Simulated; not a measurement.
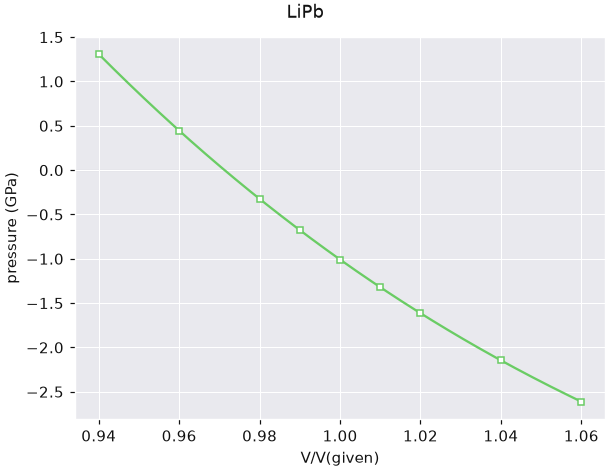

The figure shows the pressure against V/V(given) for LiPb, space group R-3m (No. 166).

Starting cell:
```yaml
crystal:
  lattice:
    - [2.49350, 1.43962, 2.06267]
    - [-2.49350, 1.43962, 2.06267]
    - [0.00000, -2.87925, 2.06267]
  atoms:
    - { symbol: Li, position: [0.50000, 0.50000, 0.50000] }
    - { symbol: Pb, position: [0.00000, 0.00000, 0.00000] }
```

Calculation: periodic Kohn-Sham DFT of a crystal at fixed atoms, scaled to the stated factor times the given cell; pressure positive in compression. Level: PBEsol, no spin-orbit coupling.

```
       setting            value
        method  frozen-core PAW
    relativity           scalar
        k mesh         10×10×10
   occupations      Fermi–Dirac
smearing width          0.03 eV
   wave cutoff           420 eV
       PAW set           soft_2
```

V(given) is 22.21 Å³/atom.

From this curve and the settings, what does the calculation give for the largest field gradient Vzz at the same points?

The largest field gradient Vzz falls from 3.176 1e21 V/m² at V/V(given) 0.94 to 2.969 1e21 V/m² at 1.06.

```tsv
V/V(given)	largest field gradient Vzz (1e21 V/m²)
0.94	3.176
0.96	3.159
0.98	3.140
0.99	3.128
1.00	3.114
1.01	3.097
1.02	3.078
1.04	3.027
1.06	2.969
```

Note: PAW files made with PBE; field gradient without spin-orbit coupling on heavy atoms; no gap: field gradients move with the k mesh; no spin-orbit coupling on heavy atoms; the atomic fractions, and in a volume scan the shape, are frozen while scaling, which makes layered, chain and framework solids too stiff.

Cost: 9 timed runs behind this (inputs of 2 atoms) took 4.2 to 16 s of wall time each (median 5.2 s), on one thread of Arm Neoverse V2. Launch command: `dft run input.yaml --threads 1 --pin off --max-ram 3072MiB --backend cpu --events-out ev --progress --plain --runs-dir out`. The hosts were shared, so the times are rough. The program was a development build.
